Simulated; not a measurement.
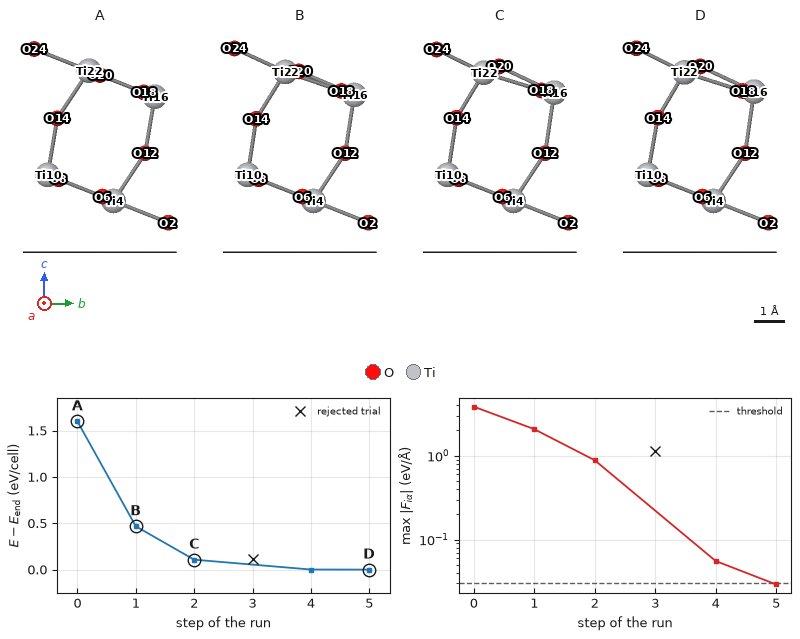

Frames of a constrained relaxation of a slab of composition TiO$_{2}$ (cut from the I4_1/amd phase), marked on the history of the run. The picture is a ball-and-stick view of the cell of the calculation, outlined in the plane, without the vacuum (origin shifted), seen along the a axis.

Case: clean slab, lower planes held. The slab is the (1 0 1) face of TiO2. 12 atoms are held fixed.

Computed with DFT PBE+D3(BJ), scalar-relativistic, plane waves, PAW. Settings: plane-wave cutoff 420 eV; k-point mesh 2 × 3 × 1; occupations gaussian; smearing width 0.05 eV; no spin polarisation; dipole correction; atoms relaxed in a fixed cell; force threshold 0.03 eV/Å; at most 70 steps.

What happens along the run?

The energy falls by 1.599 eV per cell of the calculation in 4 accepted moves (5 points after the start). The largest force component left free by the constraints goes from 3.8 to 0.029 eV/Å. The line search rejected the trial step at point 3 of the run, counted from 0. The largest moves, 0.29 Å, are those of O atoms. Largest moves by element: O 0.29 Å, Ti 0.18 Å. The cell stays as it was. Near-neighbour distances that change, for instance: Ti–Ti 3.051 → 2.867 Å, O–Ti 1.992 → 1.821 Å, O–Ti 1.936 → 2.104 Å, Ti–Ti 3.051 → 3.214 Å. Among the angles between lasting bonds that change: O–Ti–O 92.5° → 103.0°, O–Ti–O 156.1° → 146.3°, Ti–O–Ti 156.1° → 146.3°. Cost: 45 s on 8 threads of Arm Neoverse V2, with other jobs on the host, peak memory 1.8 GiB. From step 0 to 1: O and Ti atoms move most (0.13 Å), energy −1.131 eV per cell of the calculation. From step 1 to 2: O atoms move most (0.17 Å), energy −0.360 eV per cell of the calculation. From step 2 to 5: O atoms move most (0.05 Å), energy −0.107 eV per cell of the calculation.

```tsv
step	E − E(0), meV/atom	largest force component, eV/Å	note
0	0.00	3.8386	
1	-47.14	2.0699	
2	-62.16	0.8824	
3	-61.96	1.1498	rejected
4	-66.58	0.0556	
5	-66.63	0.0292
```
